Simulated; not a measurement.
Read the following structure.

```xyz
4
Lattice="4.6002 0.0000 0.0000 0.0000 4.6002 0.0000 0.0000 0.0000 4.6002" Properties=species:S:1:pos:R:3 pbc="T T T"
Y     0.0000    0.0000    0.0000
Sn    0.0000    2.3001    2.3001
Sn    2.3001    0.0000    2.3001
Sn    2.3001    2.3001    0.0000
```

### Say what kind of structure these coordinates give.

Chemical formula YSn₃. The atoms follow space group Pm-3m (No. 221); the Bravais lattice is primitive cubic. Among the common structure types it is Cu₃Au (L1₂) type. It has 4 atoms to the cell (1 Y, 3 Sn). About every Y there are twelve Sn in a cuboctahedral arrangement at 3.25 Å. Sn is linked to eight Sn and four Y in a cuboctahedral arrangement (3.25 Å to Sn, 3.25 Å to Y). The bonds build a three-dimensional framework.

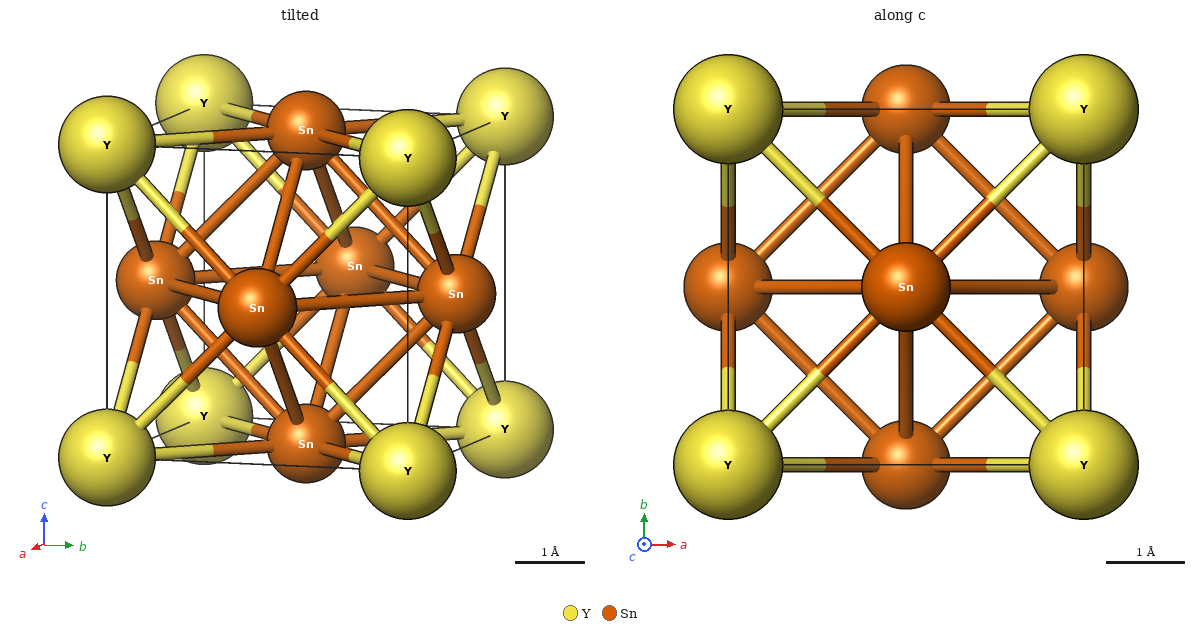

An orthographic ball-and-stick view of the structure, slightly off an axis and along the c axis. The frame is the conventional unit cell; atoms at its boundary are shown with their periodic copies.

It goes back to a structure as deposited in the Crystallography Open Database. The cell was then strained or its atoms displaced on purpose. The program was used for an electronic-structure calculation on it.

Run time: a run of the PBEsol single point behind this (4 atoms in its input) needed 11 s (wall time) on one thread of Arm Neoverse V1, with a peak memory of 0.42 GiB. Command: `dft run input.yaml --threads 1 --pin off --max-ram 2560MiB --backend cpu --events-out ev --progress --plain --runs-dir out`. The host was shared with other jobs. The program was a development build.
